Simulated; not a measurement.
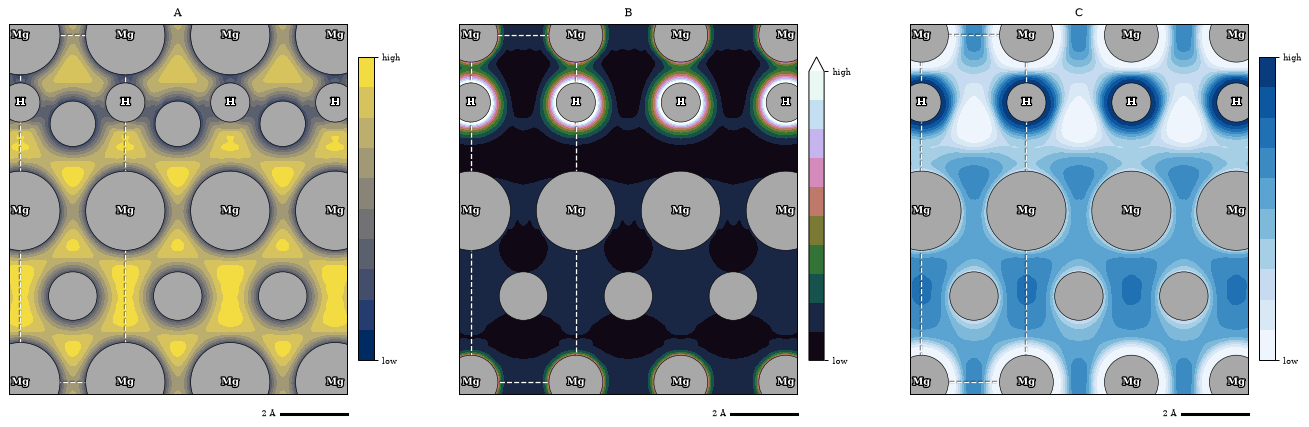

Mg8H: 3 fields on the (100) plane of the conventional cell, with unlabelled colour scales. Grey discs cover the atomic cores.

Space group Pm; a cell that goes back to a database of computed crystals (as listed there, or changed since), not necessarily the ambient phase; computed without spin polarisation.

These are results of an electronic-structure code, DFT r2SCAN, scalar-relativistic, plane waves, PAW, not measurements.

Match the panels to the quantities (electron localisation function, electrostatic potential energy of an electron and valence pseudo-density).

Panel A: electrostatic potential energy of an electron (low next to the atoms, rising into the space between them). Panel B: valence pseudo-density. Panel C: electron localisation function. From the grid: Mg–H (2.03 Å): ρ at the midpoint is about 0.16 e/Å³; the ELF climbs to about 1 towards the hydrogen.

The r2SCAN cell relaxation behind this (9 atoms in its input) needed 4.7 min (wall time) on 2 threads of AMD EPYC 7B13 (Zen 3), with a peak memory of 1.5 GiB. The host was shared, and the program was a development build.
